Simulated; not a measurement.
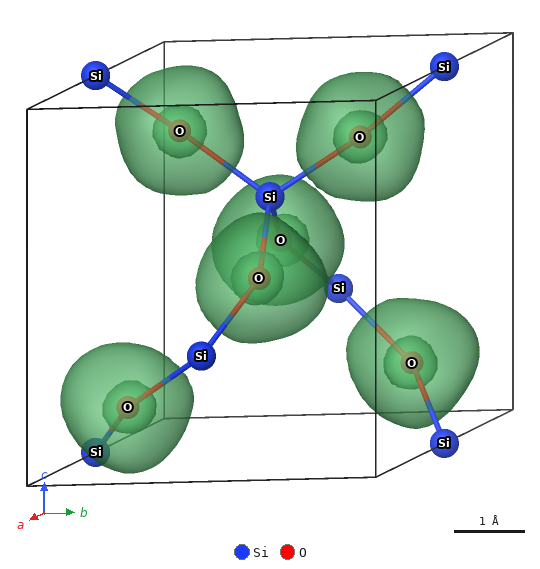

*SiO₂. Isosurface of the ELF at 0.7 (green), seen slightly off an axis. Only the valence region is drawn (cores and ρ < 0.01 e/Å³ removed). Sticks mark near contacts.*

Space group P6₄22; a structure from a database of computed crystals, not necessarily the ambient phase.

All numbers below come from DFT LDA, scalar-relativistic, plane waves, PAW.

In a PAW calculation such maps are meaningful between the atoms, not at the nuclei.

```
Si O
1.0
     5.03870    0.00000    0.00000
    -2.51935    4.36364    0.00000
     0.00000    0.00000    5.52485
Si O
3 6
Direct
  0.00000 0.50000 0.33333
  0.50000 0.50000 0.66667
  0.50000 0.00000 0.00000
  0.58439 0.79220 0.83333
  0.79220 0.58439 0.50000
  0.79220 0.20780 0.16667
  0.41561 0.20780 0.83333
  0.20780 0.41561 0.50000
  0.20780 0.79220 0.16667
```

**Describe the localisation domains.**

At this value the surface marks out six regions on O in which the atom's valence shell and bonds are merged, counted in one cell of 9 atoms. Any copies at cell faces, edges or corners count once.

Values along the shortest contacts:
Si–O (1.60 Å): the ELF peaks at about 0.85 between the atoms: a polar covalent bond.

**Metal or insulator at this level of theory?**

It is gapped, with a Kohn–Sham gap of 5.5 eV on the k-point mesh (the band edges may lie off the mesh, which would make the gap smaller).

Time and hardware: a run of the LDA single point behind this (9 atoms in its input) took 21 s of wall time on 2 threads of AMD EPYC (Zen 3), with a peak memory of 0.37 GiB. Command: `dft run input.yaml --threads 2 --pin off --max-ram 5120MiB --backend cpu --events-out ev --progress --plain --runs-dir out`. The host was shared, and the program was a development build.
